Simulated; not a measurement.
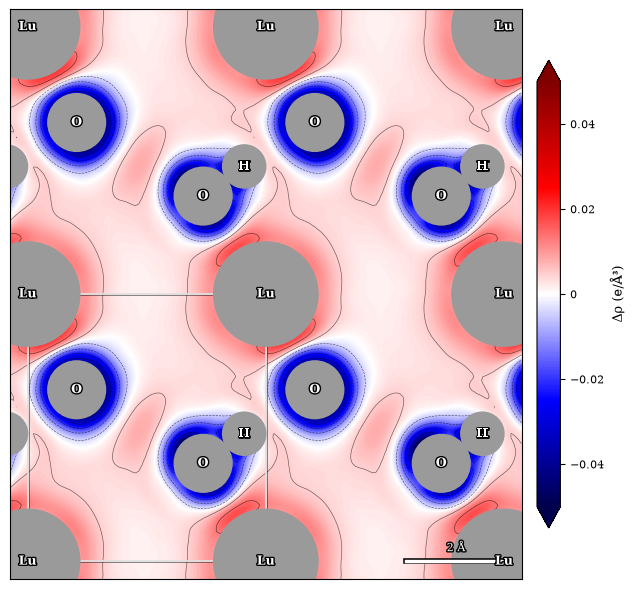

LuHO₂: difference of two self-consistent densities at the same geometry, ρ(LDA) − ρ(r2SCAN), on the (100) plane of the conventional cell. Grey discs cover the cores, where the PAW densities can't be compared. Cores are masked to 1.0 Å (Lu), 0.4 Å (H) and 0.6 Å (O).

Space group Pmn2_1. The cell comes from a database of computed structures, not from a measurement.

Both runs: unnamed code, scalar-relativistic, plane waves and PAW, cutoffs of 420 and 500 eV, same k-points and PAW files (made with PBE).

What differs between the two levels of theory?

Against r2SCAN, and outside the masked cores, the largest gain lies in the shortest Lu–O contact, between the masked cores, and the largest loss lies at the edge of the masked core of O.
- Bader charges are Lu +2.21, H +0.61 and O −1.41 e with r2SCAN and Lu +2.11, H +0.61 and O −1.36 e with LDA.
- At this volume the pressure is 4 GPa with r2SCAN and −2 GPa with LDA.
- The gap on the mesh is 5.05 eV with r2SCAN and 4.34 eV with LDA.

Run times: 38 s (LDA) and 47 s (base cell), on 2 threads of Intel(R) Xeon(R) 6975P-C (Granite Rapids), on a shared host.
